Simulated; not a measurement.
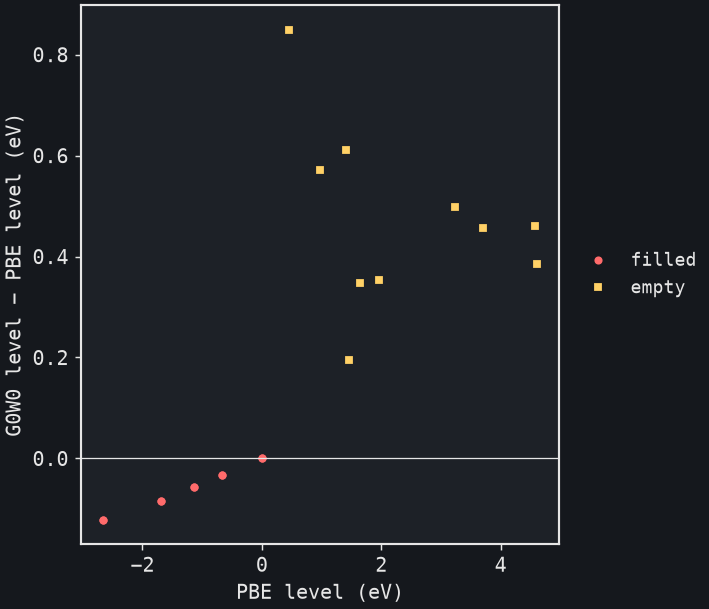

Change of each level from PBE to G0W0 against its PBE energy, both sets counted from their own valence top.

System: zincblende GaAs, space group F-43m (No. 216), 2 atoms in the primitive cell, relaxed with r2SCAN; cubic a = 5.666 Å. Starting point: PBE, built-in PAW set, no spin polarisation, no spin-orbit coupling, 4×4×4 k mesh, 420 eV cutoff, fixed occupations. Many-body step: G0W0 with empty bands 73, screening cutoff 80 eV and frequency treatment contour deformation.

Question: What does G0W0 do to the gap?

Answer: Over the k points that were corrected, the smallest gap goes from 0.46 eV in PBE (direct at Γ) to 1.30 eV in G0W0 (direct at Γ), a change of +0.84 eV (+187 %).

Question: What are the quasiparticle weights at the band edges?

Answer: The quasiparticle weight (renormalisation factor) lies between 0.73 and 0.78 for the top filled and first empty levels.

Question: Is the valence band stretched or squeezed?

Answer: Down to 2.7 eV under the top, the filled levels drop by about 0.05 eV more for each eV of depth, so the valence band is stretched by about 5 %.

```
k point  PBE direct gap (eV)  G0W0 direct gap (eV)
      Γ                 0.46                  1.30
      L                 2.10                  2.73
      X                 4.12                  4.44
```

The k mesh is coarse (spacing up to 0.48 Å⁻¹), so the values aren't converged. The filled d shell of Ga makes such GW gaps lie low. The GW screening of so narrow a gap isn't settled on this k mesh. Spin-orbit coupling is left out, which matters for As. Bands, cutoffs and mesh are finite, so these values aren't at the basis limit.

Cost: the run behind this (2 atoms in its input) needed 3 s of wall time on 4 threads of AMD EPYC 7R13 (Zen 3), with a peak memory of 0.45 GiB. Launch command: `dft run input.yaml --threads 4 --pin off --max-ram 5529MiB --backend cpu --events-out ev --progress --plain --runs-dir out`. The host was shared, and the program was a development build.
